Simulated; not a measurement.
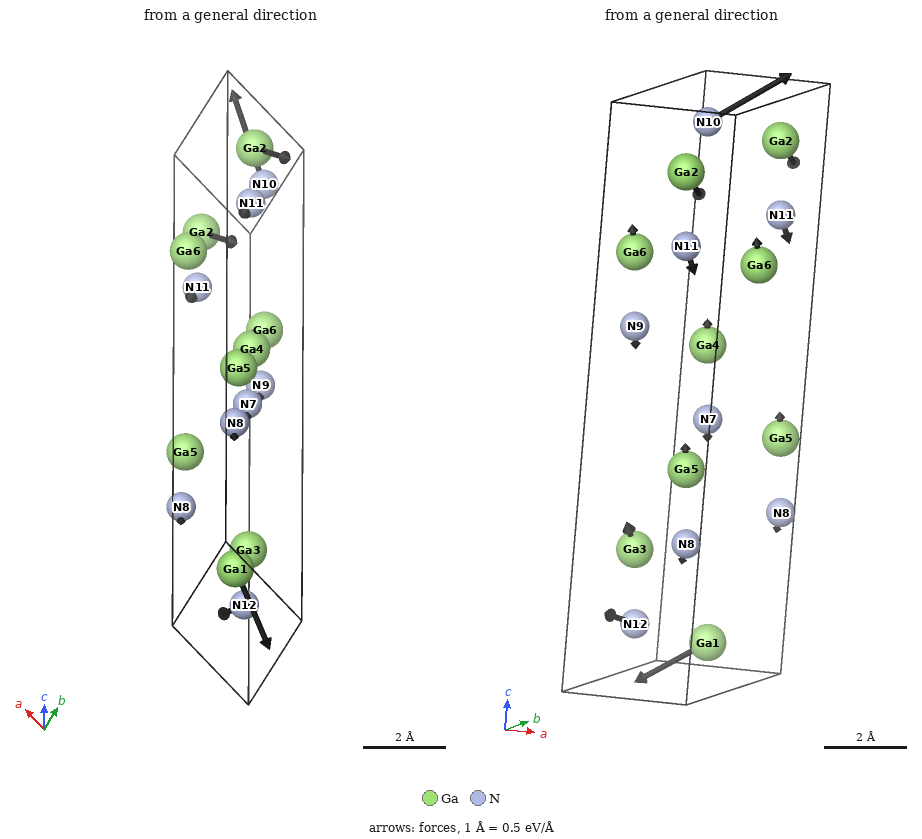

View from two general directions, drawn as a spheres-only model. Lines trace the edges of the simulation cell. The arrows are the computed forces on the atoms.

System: GaN. Run with an electronic-structure code, DFT PBE, scalar-relativistic, plane waves, PAW and these settings: an energy cutoff of 420 eV, 10×10×2 k-mesh, Gaussian smearing of 0.05 eV, no spin polarisation.

> Has this structure been optimised to equilibrium?

No. The atoms still feel forces of up to about 1.1 eV/Å, far above a usual threshold of 0.01 to 0.03 eV/Å.

> Find the atom with the largest force.

N10, about 1.1 eV/Å.

Provenance: a structure listed in the Materials Project. The cell was then strained or its atoms displaced on purpose. An electronic-structure calculation with the program was run on it.

Timing: the PBE single point behind this (12 atoms in its input) took 13 s on 2 threads of AMD EPYC 9R45 (Zen 5), with a peak memory of 0.93 GiB. The host was shared, and the program was a development build.
